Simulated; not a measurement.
MgZnO2: several calculations on one system

Part 1: Relaxation

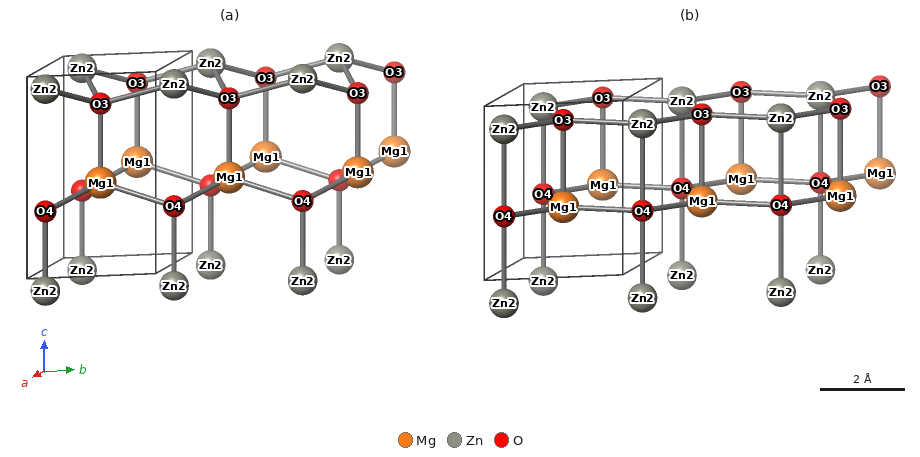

The structure of solid MgZnO2 (set up in P3m1) before (left) and after (right) a relaxation, at one scale.

A ball-and-stick model of the cell of the calculation, repeated 2 × 3 × 1 with one cell outlined, seen slightly off an axis.

Case: volume × 0.88, shape and atoms relaxed.

Method: DFT PBE, scalar-relativistic, plane waves, PAW. (plane-wave cutoff 420 eV; k-point mesh 9 × 9 × 6; occupations gaussian; smearing width 0.02 eV; no spin polarisation; cell relaxed at fixed volume; force threshold 0.01 eV/Å; at most 30 steps)

What changed between the two?

After 11 accepted moves (15 points after the start) the energy has fallen by 35.6 meV per atom. The largest force component goes from 0.064 to 0.00011 eV/Å. The pressure goes from 20.00 to 10.76 GPa. The line search rejected the trial step at point 9 of the run, counted from 0. At 3 points the geometry stayed and the basis and grid were re-selected for the new cell (energy shift of 7.6 meV per atom at most each time). O3 moves most relative to the cell: 0.25 Å along +c. By element the largest moves are O 0.25 Å, Zn 0.24 Å, Mg 0.21 Å. The drawn cell changes at constant volume: a = b 3.184 → 3.429 Å (+7.7 %), c 4.915 → 4.239 Å (−13.8 %). Near-neighbour distances that change, for instance: Mg1–O3 2.990 → 2.119 Å, Zn2–O4 2.980 → 2.119 Å, Mg1–O3 (another image) 1.926 → 2.119 Å, Zn2–O4 (another image) 1.935 → 2.119 Å. New near contacts form: Mg1–O3 (2.99 → 2.12 Å), Zn2–O4 (2.98 → 2.12 Å). Bond angles that change, for instance: Mg1–O3–Zn2 107.1° → 90.0°, O3–Zn2–O4 107.1° → 90.0°, O3–Mg1–O4 104.9° → 90.0°. The space group (tolerance 0.01 Å) goes from P3m1 (No. 156) to P-6m2 (No. 187). The run took 100 s on 1 thread of Arm Neoverse V2, with other jobs on the host, peak memory 0.37 GiB.

Part 2: Relaxation

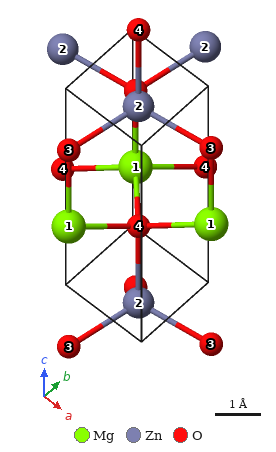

This is the input geometry for a relaxation of crystalline MgZnO2 (set up in P3m1). Style: ball-and-stick. Shown: the cell of the calculation, from a free direction.

Case: volume × 0.91, shape and atoms relaxed.

The calculation used an electronic-structure code, DFT PBE, scalar-relativistic, plane waves, PAW.

Input file:
```yaml
crystal:
  lattice:
    - [3.2069968287, 0.0, 0.0]
    - [-1.6034984143, 2.7773407235, 0.0]
    - [0.0, 0.0, 5.0100774597]
  atoms:
    - { symbol: Mg, position: [0.3333333333, 0.6666666667, 0.4953046773] }
    - { symbol: Zn, position: [0.6666666667, 0.3333333333, 0.0019768822] }
    - { symbol: O, position: [0.3333333333, 0.6666666667, 0.8834043652] }
    - { symbol: O, position: [0.6666666667, 0.3333333333, 0.3913140754] }
basis:
  ecutwfc: 420
kpoints:
  mp_grid: { grid: [9, 9, 6] }
hamiltonian:
  xc: pbe
scf:
  occupations: { method: gaussian, width: 0.02 }
output:
  forces: true
  stress: true
  eigenvalues: true
relax:
  adjacent_minimum: "off"
  f_tol: 0.01
  max_steps: 30
  cell: { stress_tol: 0.1, fix: [volume] }
```

Run as
```bash
dft run input.yaml --threads 1 --pin off --max-ram 2560MiB --backend cpu --events-out ev --progress --plain --runs-dir out
```

What does the optimiser find from here?

The atom that moves furthest relative to the cell is O4 (0.012 Å along +c). By element the largest moves are O 0.012 Å, Zn 0.010 Å, Mg 0.010 Å. The drawn cell changes at constant volume: a = b 3.207 → 3.220 Å (+0.4 %), c 5.010 → 4.971 Å (−0.8 %). Some distances before and after: Zn2–O4 1.951 → 1.957 Å. After 4 accepted moves (7 points after the start) the energy has fallen by 0.2 meV per atom. Largest force component: 0.051 eV/Å at the start, 0.001 eV/Å at the end. Pressure: 13.85 GPa at the start and 13.64 GPa at the end. The line search rejected the trial step at point 3 of the run, counted from 0. At 2 points the geometry stayed and the basis and grid were re-selected for the new cell (energy shift of less than 0.05 meV per atom at most each time).

Part 3: A change

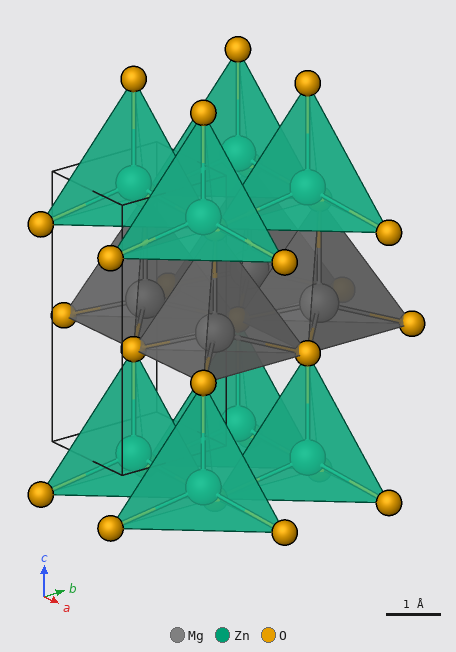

This is crystalline MgZnO2 (set up in P3m1). The picture is a polyhedral view of the cell of the calculation, repeated 2 × 2 × 1 with one cell outlined, seen slightly off an axis.

These are results of an electronic-structure code, DFT PBE, scalar-relativistic, plane waves, PAW, not measurements. Settings: plane-wave cutoff 420 eV; k-point mesh 9 × 9 × 6; occupations gaussian; smearing width 0.02 eV; no spin polarisation.

Now this is done to it. The volume is changed by +3.0 %. The cell's shape and the atoms are relaxed at that volume.

Question: Predict the response.

Answer: The energy rises by 4.0 meV per atom. Pressure: 0.0 GPa before, −3.4 GPa after. The volume changes by +3.0 %, with a = b 3.299 → 3.328 Å (+0.9 %), c 5.203 → 5.265 Å (+1.2 %). The atom that moves furthest relative to the cell is an O atom (0.004 Å along −c). By element the largest moves are O 0.004 Å, Zn 0.002 Å, Mg 0.001 Å. Among the bonded contacts that change: Mg–O 2.006 → 2.028 Å, O–Zn 2.006 → 2.022 to 2.026 Å, Mg–O 1.985 → 2.005 Å.
